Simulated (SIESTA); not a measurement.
**CuAu: 7 runs along one coordinate**

System: CuAu (R-3m, 2 atoms in the cell).
Method: Kohn-Sham DFT of a periodic cell, PBEsol, PseudoDojo 0.4 standard, converted to PSML, no spin polarisation (SIESTA 5.4.2).

The 7 runs differ only in the geometry, by an even scaling of the cell at fixed fractional positions. The structure derives from a Materials Project entry.

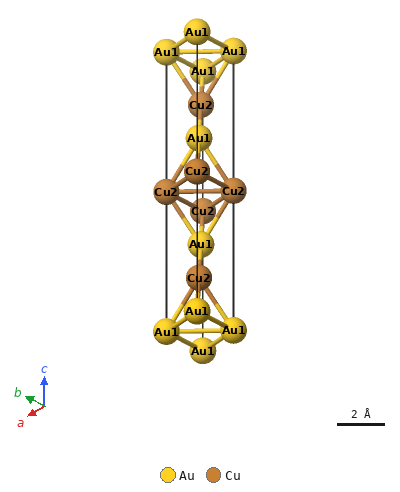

Figure 1. The structure of run 4 (ball-and-stick view of the cell 3 times as large as that of the calculation, set on its symmetry axes, seen at an oblique angle; atoms are numbered from 1 in the order of the input). An atom can appear more than once, as a periodic image.

## Input of run 4
```
SystemName                      CuAu
SystemLabel                     CuAu
NumberOfSpecies                 2
NumberOfAtoms                   2
%block ChemicalSpeciesLabel
  1  79 Au
  2  29 Cu
%endblock ChemicalSpeciesLabel

LatticeConstant                 1.0 Ang
%block LatticeVectors
     1.4430568479     0.8331492596     4.2561707609
    -1.4430568479     0.8331492596     4.2561707609
     0.0000000000    -1.6662985192     4.2561707609
%endblock LatticeVectors
AtomicCoordinatesFormat         Fractional
%block AtomicCoordinatesAndAtomicSpecies
     0.0000000000     0.0000000000     0.0000000000  1  Au
     0.5000000000     0.5000000000     0.5000000000  2  Cu
%endblock AtomicCoordinatesAndAtomicSpecies

%block kgrid.MonkhorstPack
   11   0   0  0.0
    0  11   0  0.0
    0   0  11  0.0
%endblock kgrid.MonkhorstPack
XC.Functional                   GGA
XC.Authors                      PBEsol
PAO.BasisSize                   DZP
PAO.EnergyShift                 0.003 Ry
Mesh.Cutoff                     800 Ry
OccupationFunction              FD
ElectronicTemperature           0.05 eV
MaxSCFIterations                120
SCF.MustConverge                false
SCF.Mixer.Method                Pulay
SCF.Mixer.Weight                0.25
SCF.Mixer.History               8
SCF.DM.Tolerance                5.0e-05
SCF.H.Tolerance                 1.0e-03 eV
WriteForces                     true
Charge.Mulliken                 end
%block PAO.Basis
  Au 5
  n=5 0 2
    2.662 0.000
  n=6 0 2
    6.968 0.000
  n=5 1 2
    3.170 0.000
  n=6 1 1
    6.968
  n=5 2 2
    5.436 0.000
  Cu 5
  n=3 0 2
    2.374 0.000
  n=4 0 2
    7.224 0.000
  n=3 1 2
    2.662 0.000
  n=4 1 1
    7.224
  n=3 2 2
    4.908 0.000
%endblock PAO.Basis
```

Command:
```bash
siesta CuAu.fdf > CuAu.out 2>&1
```

Run 2 differs from it as follows:
```diff
-     1.4430568479     0.8331492596     4.2561707609
-    -1.4430568479     0.8331492596     4.2561707609
-     0.0000000000    -1.6662985192     4.2561707609
+     1.4235536889     0.8218891055     4.1986478884
+    -1.4235536889     0.8218891055     4.1986478884
+     0.0000000000    -1.6437782110     4.1986478884
```

## Results, with one run withheld

| run | volume per atom (Å³) | free energy per atom, from the lowest run given (meV) | pressure (GPa) |
| --- | --- | --- | --- |
| 1 | 14.430 | 0.00 | 1.29 |
| 2 | 14.737 | ? | ? |
| 3 | 15.044 | 7.61 | −5.09 |
| 4 | 15.351 | 20.21 | −7.81 |
| 5 | 15.658 | 37.31 | −9.94 |
| 6 | 15.965 | 58.23 | −11.88 |
| 7 | 16.272 | 82.86 | −13.79 |

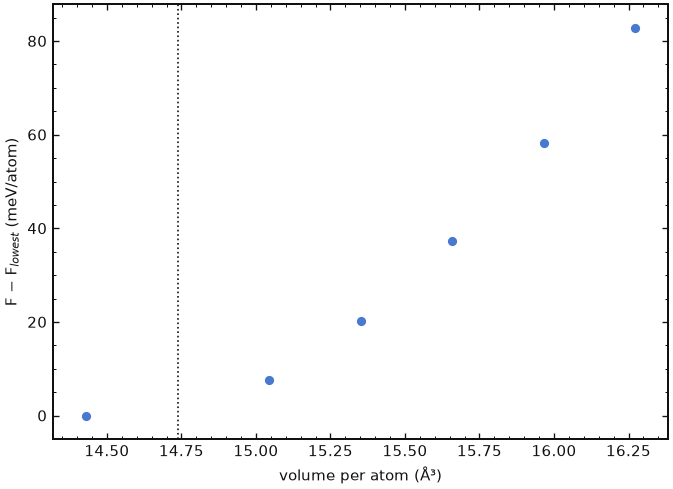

Figure 2. Free energy per atom of the runs given; the dotted line marks run 2.

Fit the runs given and predict run 2.

A cubic polynomial in V^(−2/3) (the Birch–Murnaghan form), fitted to the 6 runs given, misses them by at most 0.11 meV per atom. With x = V^(−2/3) − 0.16132 Å⁻², it reads F = 24.314 − 7541.3 x + 5.455e+05 x² + 3.9863e+06 x³ (meV per atom). At run 2 it gives 0.66 meV per atom, and the run itself gives 0.77. The slope of the fit gives a pressure −dF/dV of −2.09 GPa there, and the run prints −2.00 GPa. The two needn't agree exactly: the fit is approximate, and the printed stress carries an error of its own. The fit has its minimum at 14.551 Å³ per atom, where V d²F/dV² gives 172 GPa. Cell shape and fractional positions are held, so this is the stiffness under even scaling; the relaxed bulk modulus wasn't computed.

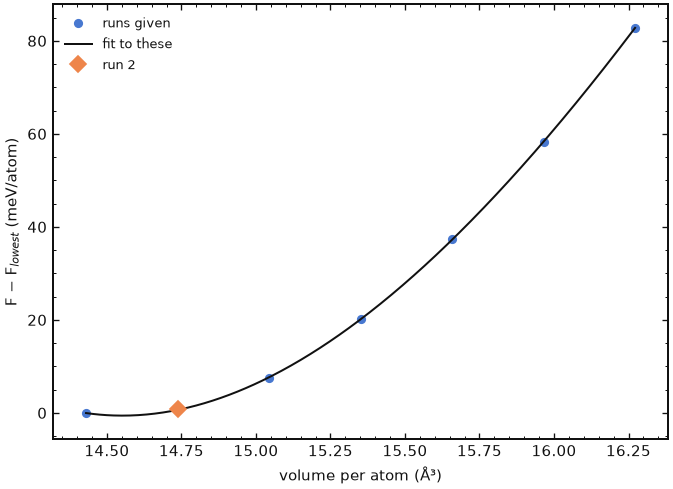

Figure 3. The fit and the withheld run.

## Some lines of the output (run 2)
```
[...]
outcell: Cell volume (Ang**3)        :     29.4746
stepf: Fermi-Dirac step function
siesta: Etot    =     -9152.678803
siesta: FreeEng =     -9152.690443
        iscf     Eharris(eV)        E_KS(eV)     FreeEng(eV)     dDmax    Ef(eV) dHmax(eV)
siesta: E_KS(eV) =            -9166.0272
siesta: E_KS - E_eggbox =     -9166.0272
siesta: Etot    =     -9166.027226
siesta: FreeEng =     -9166.034871
siesta:         Fermi =      -2.317901
siesta: Cell volume =         29.474591 Ang**3
    Orbital volume contribution        =           1.614026 eV
```

Notes: Points of doubt noted for this run: mulliken charges of long orbitals. Spin–orbit coupling is left out, which matters for Au. With a small basis of atomic orbitals these values can differ much from converged plane-wave results.

Time and hardware: 7 timed runs behind this (PBEsol single point; inputs of 2 atoms) took 98 s to 2.1 min of wall time each (median 1.8 min), on one thread of Arm Neoverse V1. The hosts were shared with other jobs.
